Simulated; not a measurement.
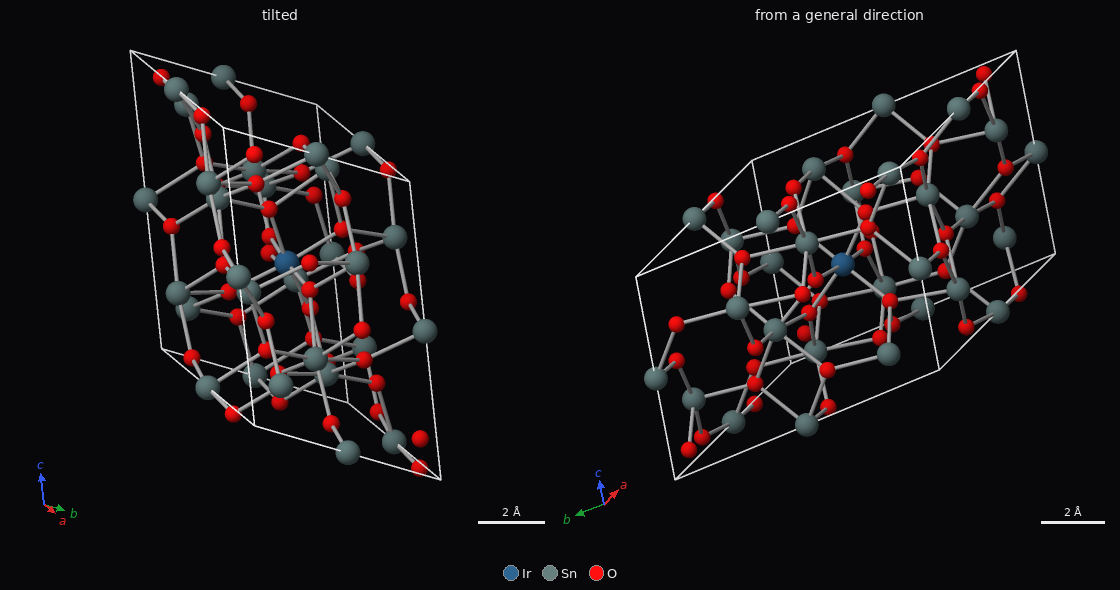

Crystal structure, ball-and-stick style, seen slightly off an axis and from a general direction. The edges of the supercell are marked. The host is SnO2, in a cell of 48 sites, and the cell carries a charge of +1.

> What imperfection does the supercell contain?

Iridium on a tin site (a substitutional impurity). It is bonded to six O in a distorted octahedral arrangement at about 2.0 Å.

Electronic-structure method: unnamed code, DFT PBE, scalar-relativistic, plane waves, PAW. Parameters: cutoff 420 eV, the zone sampled with 2×2×2 points, Gaussian smearing of 0.01 eV, collinear spins.

> Does a spin moment come with the defect?

Yes, 2.0 μB in the cell.

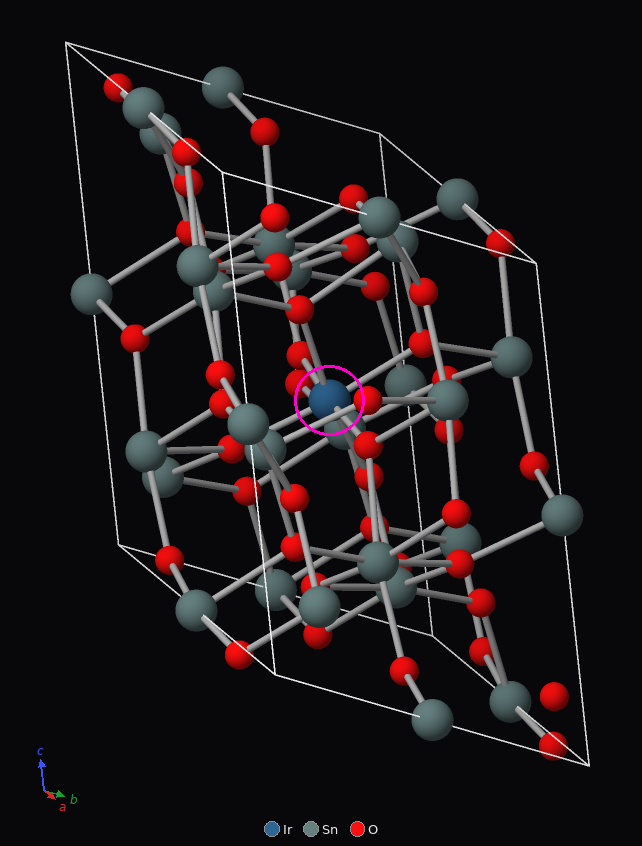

The same cell with a ring at the defect's site.

The atoms were relaxed in the host's cell with DFT PBE, scalar-relativistic, plane waves, PAW.

Cost: the PBE relaxation behind this (48 atoms in its input) needed 1.7 min on 4 threads of Intel Xeon Platinum 8488C (Sapphire Rapids), with a peak memory of 3.4 GiB. The machine was shared, so the time is rough. The program was a development build.
